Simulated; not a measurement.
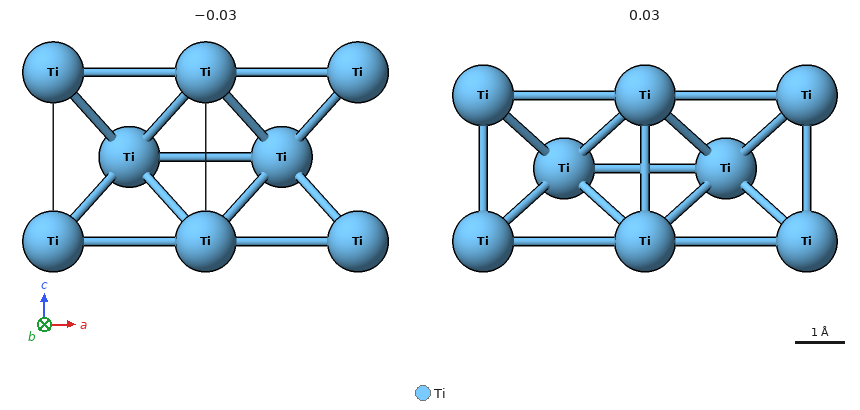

A crystal of Ti (set up in Im-3m), under biaxial strain in the a–b plane (c relaxed, atoms fixed by symmetry), with energies (extrapolated to zero smearing) counted from the relaxed crystal, which is the row at zero. The picture shows the first and the last member. The picture is a ball-and-stick view of the cell of the calculation, repeated 2 × 1 × 1 with one cell outlined, seen along the b axis.

Computed with an electronic-structure code: DFT PBEsol, scalar-relativistic, plane waves, PAW. Settings: plane-wave cutoff 420 eV; k-point mesh 16 × 16 × 16; occupations gaussian; smearing width 0.1 eV; no spin polarisation; force threshold 0.008 eV/Å.

| strain | energy (meV/atom) | a (Å) | c (Å) |
| --- | --- | --- | --- |
| −0.03 | −4.33 | 3.114 | 3.457 |
| −0.02 | −1.57 | 3.146 | 3.365 |
| −0.01 | ? | ? | ? |
| 0.0 | 0.00 | 3.210 | 3.210 |
| 0.01 | −0.61 | 3.242 | 3.131 |
| 0.02 | −3.74 | 3.274 | 3.046 |
| 0.03 | −8.91 | 3.307 | 2.985 |

Estimate the missing row from the others, and compare with the calculation.

A parabola through three neighbouring rows (−0.03, −0.02, 0.0) gives, with Lagrange weights, (−0.3333)(−4.33) + (1.0000)(−1.57) + (0.3333)(0.00) = −0.13 meV/atom. The calculation gives −0.46 meV/atom (a = 3.178 Å, c = 3.283 Å). The estimate is 0.33 meV/atom too high. The miss is large: three rows don't fix the curve here, or the series isn't smooth. Both neighbours of the unstrained cell lie lower, so it is unstable to this strain at this level. From the first member to the last: Ti–Ti 3.457 → 2.985 Å, Ti–Ti 3.114 → 3.307 Å, Ti–Ti 2.799 → 2.774 Å.

The whole series:

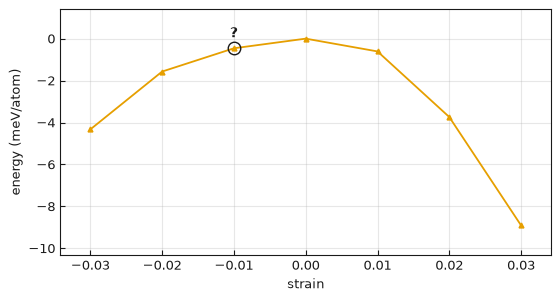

Wall-clock times with 2 atoms in the input, where recorded: PBEsol single point, 2.3 s; PBEsol cell relaxation (6 runs), 29 to 51 s each. They ran on one thread of Intel Xeon Platinum 8488C (Sapphire Rapids). Launch command: `dft run input.yaml --threads 1 --pin off --max-ram 2560MiB --backend cpu --events-out ev --progress --plain --runs-dir out`. The times give a sense of scale, and aren't a controlled comparison. The hosts were shared with other jobs. The program was a development build.
